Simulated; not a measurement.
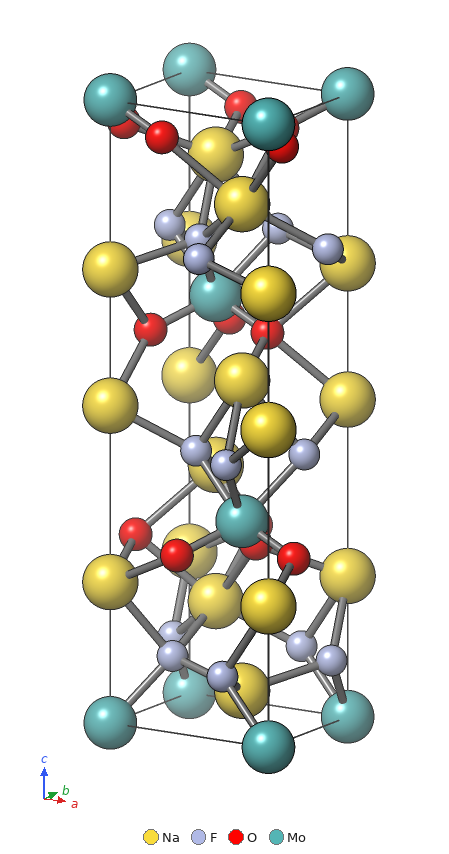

Crystal structure, ball-and-stick style, seen slightly off an axis. The parallelepiped is the conventional unit cell.

Unit-cell dimensions: a = 5.59 Å, b = 5.59 Å, c = 14.54 Å, α = 90.00°, β = 90.00°, γ = 120.00°.

The composition is Na$_{3}$MoO$_{3}$F$_{3}$.

**Which of the Bravais lattices applies?**

Rhombohedral (trigonal R) lattice; the crystal system is trigonal.

**How is Mo coordinated?**

Each Mo has three F and three O (about 2.1 Å to F, 1.8 Å to O).

**Is the bonded network molecular, chain-like, layered or three-dimensional?**

With all bonds counted the structure is a three-dimensional framework. Leaving out the bonds to Na, what remains is separate MoO3F3 groups.

Provenance: a structure as deposited in the Crystallography Open Database, scaled to 100.5 % of the listed volume. The geometry is the end of a relaxation with the program, DFT, PAW plane waves, r2SCAN.

The run behind this (10 atoms in its input) took 93 s of wall time on 2 threads of Arm Neoverse V1. Command: `dft run input.yaml --threads 2 --pin off --max-ram 3584MiB --backend cpu --events-out ev --progress --plain --runs-dir out`. The host was shared, and the program was a development build.
